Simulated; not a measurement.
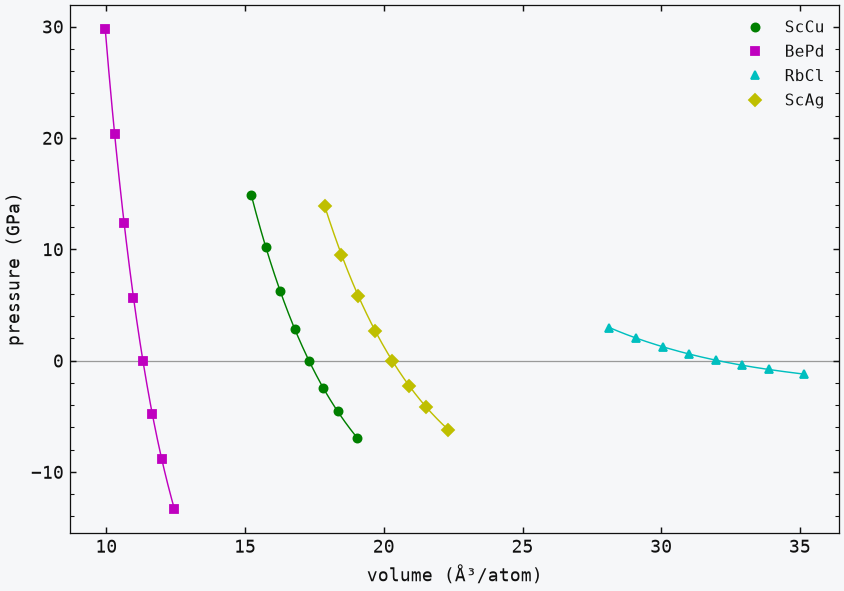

The picture above shows the pressure against volume, with one curve for each compound, for BePd, RbCl, ScAg and ScCu (all in space group Pm-3m (No. 221)).

Computed with an electronic-structure code: third-order Birch-Murnaghan fit to density functional energies at scaled volumes of the given relaxed cell, shape and atoms relaxed at each volume (as far as symmetry leaves them free); energies count from the fitted minimum; plane waves with PAW datasets, Γ-centred k mesh. Level: PBE, no spin polarisation.

wave cutoff 420 eV; occupations Gaussian.

Settings that differ: ScCu: k mesh 14×14×14, smearing width 0.1 eV; BePd: k mesh 14×14×14, smearing width 0.1 eV; RbCl: k mesh 6×6×6, smearing width 0.02 eV; ScAg: k mesh 12×12×12, smearing width 0.1 eV.

**Order the curves by fitted equilibrium volume, smallest first.**

BePd 11.32, ScCu 17.30, ScAg 20.30, RbCl 32.04 Å³/atom.

**Order the curves by fitted bulk modulus, smallest first.**

RbCl 17, ScAg 82, ScCu 89, BePd 173 GPa.

Wall-clock times with 2 atoms in the input, where recorded: PBE single point (28 runs), 1.1 to 6.3 s each; PBE cell relaxation (4 runs), 5.1 to 23 s each. They ran on one thread of Arm Neoverse V1. The times give a sense of scale, and aren't a controlled comparison. The hosts were shared, and the program was a development build.
